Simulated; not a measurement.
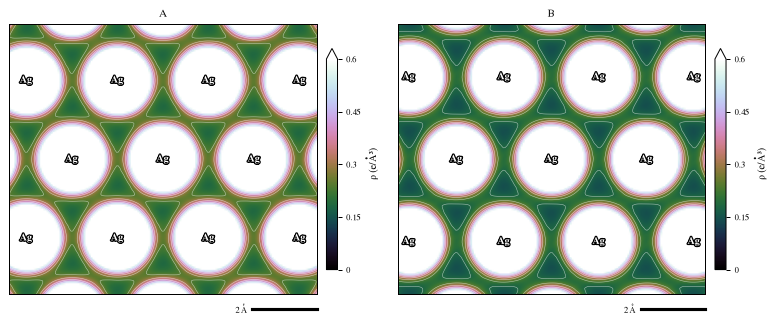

Ag. The valence pseudo-density of two cells that differ in size, on the (100) plane of each (indices in the axes of the calculation cell), at one length scale and on one colour scale; one has 15.7 and the other 17.8 Å³ an atom.

Theory: DFT PBE, scalar-relativistic, plane waves, PAW.

The larger cell:

```
Ag
1.0
     0.00000    2.07359    2.07359
     2.07359    0.00000    2.07359
     2.07359    2.07359    0.00000
Ag
1
Direct
  0.00000 0.00000 0.00000
```

The smaller cell: a = 2.810 Å, b = 2.810 Å, c = 2.810 Å, α = 60.00°, β = 60.00°, γ = 60.00°.

Which is the denser cell? Describe the effect of the change.

Answer. Panel A is the smaller cell, by 12 % in volume. From the larger cell to the smaller, Ag–Ag goes from 2.93 to 2.81 Å, and the density at its midpoint from 0.2 to 0.25 e/Å³; the pressure goes from 0.0 to 17 GPa.

Timing: of two timed runs behind this (PBE single point), the shorter took 3.1 s of wall time and the longer 9.6 s, on one thread of Intel Xeon Platinum 8375C (Ice Lake). The hosts were shared, and the program was a development build.
